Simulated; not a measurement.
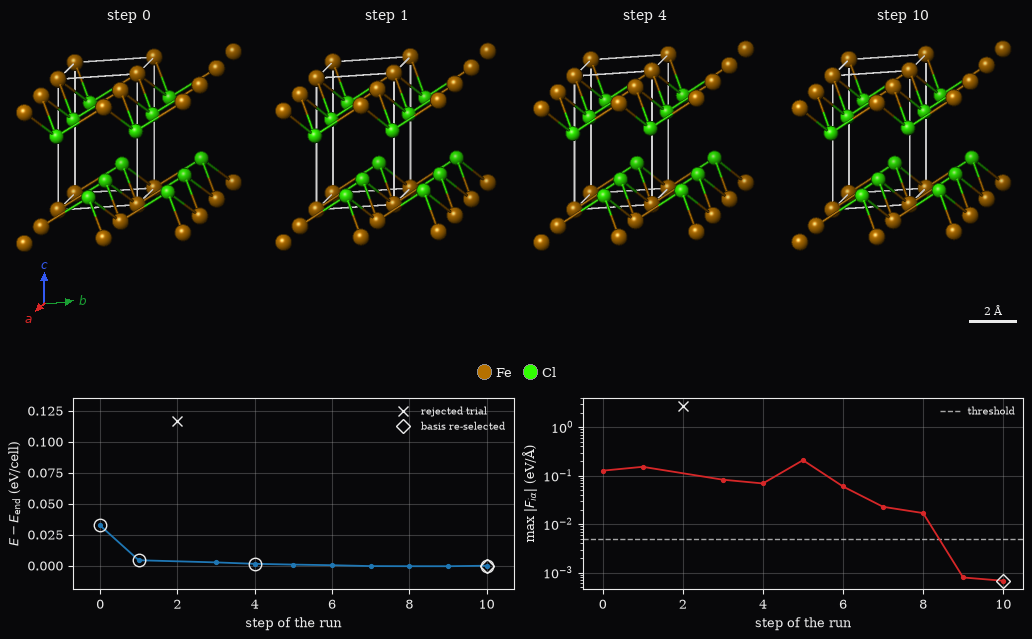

Frames of a relaxation of crystalline FeCl2 (set up in P-3m1), marked on the history of the run. The picture is a ball-and-stick view of the cell of the calculation, repeated 3 × 2 × 1 with one cell outlined, seen slightly off an axis.

Method: DFT PBE+D3(BJ), scalar-relativistic, plane waves, PAW. (plane-wave cutoff 420 eV; k-point mesh 15 × 15 × 8; occupations gaussian; smearing width 0.1 eV; collinear spin; cell and atoms relaxed; force threshold 0.005 eV/Å; at most 80 steps)

Question: What happens along the run?

Answer: After 8 accepted moves (10 points after the start) the energy has fallen by 32.5 meV per cell of the calculation. The largest force component goes from 0.13 to 0.00068 eV/Å. The pressure goes from −2.16 to 0.02 GPa. The line search rejected the trial step at point 2 of the run, counted from 0. At 1 point the geometry stayed and the basis and grid were re-selected for the new cell (energy shift of 0.4 meV per cell of the calculation at most each time). The atoms keep their places relative to the cell (all moves are under 0.005 Å). The drawn cell changes as follows: a = b 3.585 → 3.483 Å (−2.8 %), c 5.735 → 5.865 Å (+2.3 %); the volume changes by −3.5 %. Near-neighbour distances that change, for instance: Cl–Fe 2.482 → 2.453 Å. The space group stays P-3m1 (No. 164). Energy changes below include the shifts from bases selected anew. From step 0 to 1: Cl atoms move most (0.03 Å), volume −4.1 %, energy −28.0 meV per cell of the calculation. From step 1 to 4: Cl atoms move most (0.03 Å), volume +1.5 %, energy −2.9 meV per cell of the calculation. From step 4 to 10: volume −0.9 %, energy −1.5 meV per cell of the calculation.

A run of the PBE+D3(BJ) cell relaxation behind this (3 atoms in its input) took 5.4 min on one thread (processor not recorded). The program was a development build.
